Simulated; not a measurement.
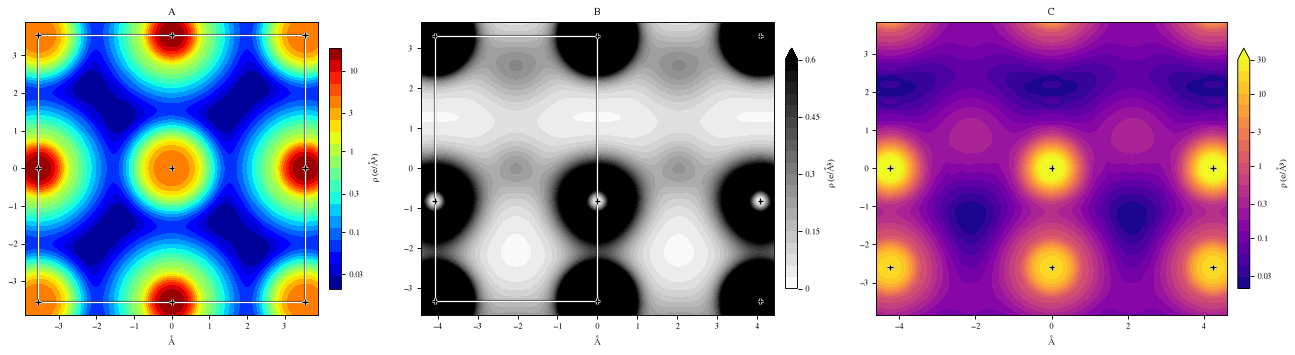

The valence electron density of 3 systems, each on a plane through atoms (crosses mark nuclei in the plane).

Theory: DFT, LDA, plane waves, PAW.

System 1: KI, the (010) plane of the conventional cell. Space group Fm-3m; a structure from a database of computed crystals, not necessarily the ambient phase; started from the database structure prototype, which need not be the ambient phase.

```cif
data_structure
_symmetry_space_group_name_H-M 'P 1'
_symmetry_Int_Tables_number 1
_cell_length_a 7.0890
_cell_length_b 7.0890
_cell_length_c 7.0890
_cell_angle_alpha 90.000
_cell_angle_beta 90.000
_cell_angle_gamma 90.000
_cell_volume 356.25
loop_
_atom_site_label
_atom_site_type_symbol
_atom_site_fract_x
_atom_site_fract_y
_atom_site_fract_z
_atom_site_occupancy
K1 K 0.00000 0.00000 0.00000 1
K2 K 0.50000 0.50000 0.00000 1
K3 K 0.50000 0.00000 0.50000 1
K4 K 0.00000 0.50000 0.50000 1
I1 I 0.50000 0.00000 0.00000 1
I2 I 0.00000 0.50000 0.00000 1
I3 I 0.00000 0.00000 0.50000 1
I4 I 0.50000 0.50000 0.50000 1
```

System 2: CuI, the (010) plane of the conventional cell. Space group P6₃mc; a structure from a database of computed crystals, not necessarily the ambient phase; started from the database structure prototype, which need not be the ambient phase; computed pressure about −4 GPa in this cell; computed without spin polarisation.

```
CELL_PARAMETERS angstrom
4.24698 0.00000 0.00000
-2.12349 3.67799 0.00000
0.00000 0.00000 6.99960
ATOMIC_POSITIONS crystal
Cu 0.66667 0.33333 0.87360
Cu 0.33333 0.66667 0.37360
I 0.66667 0.33333 0.50140
I 0.33333 0.66667 0.00140
```

System 3: CdS, the (010) plane of the conventional cell. Space group P6₃mc; a structure from a database of computed crystals, not necessarily the ambient phase; started from the database structure prototype, which need not be the ambient phase.

```
CELL_PARAMETERS angstrom
4.07467 0.00000 0.00000
-2.03734 3.52877 0.00000
0.00000 0.00000 6.63555
ATOMIC_POSITIONS crystal
Cd 0.66667 0.33333 0.50037
Cd 0.33333 0.66667 0.00037
S 0.66667 0.33333 0.87663
S 0.33333 0.66667 0.37663
```

### Match each panel to its system.

Panel A is system 1, KI: the plane holds K and I. K–I (3.54 Å): ρ at the midpoint is about 0.08 e/Å³, with its minimum of 0.06 e/Å³ about 1.6 Å from K. Panel B is system 3, CdS: the plane holds Cd and S. Cd–S (2.50 Å): ρ is about 0.45 e/Å³ halfway. Panel C is system 2, CuI: the plane holds Cu and I. Cu–I (2.61 Å): the density is about 0.41 e/Å³ at the midpoint.

Wall times: LDA single point (2 runs, 2 to 4 atoms), 1.1 to 11 s each; LDA relaxation (4 atoms), 8.1 s. They ran on 2 threads of AMD EPYC 7R13 (Zen 3). Launch command of the longest: `dft run input.yaml --threads 2 --pin off --max-ram 20275MiB --backend cpu --events-out ev --progress --plain --runs-dir out`. This isn't a like-for-like benchmark. The hosts were shared, and the program was a development build.
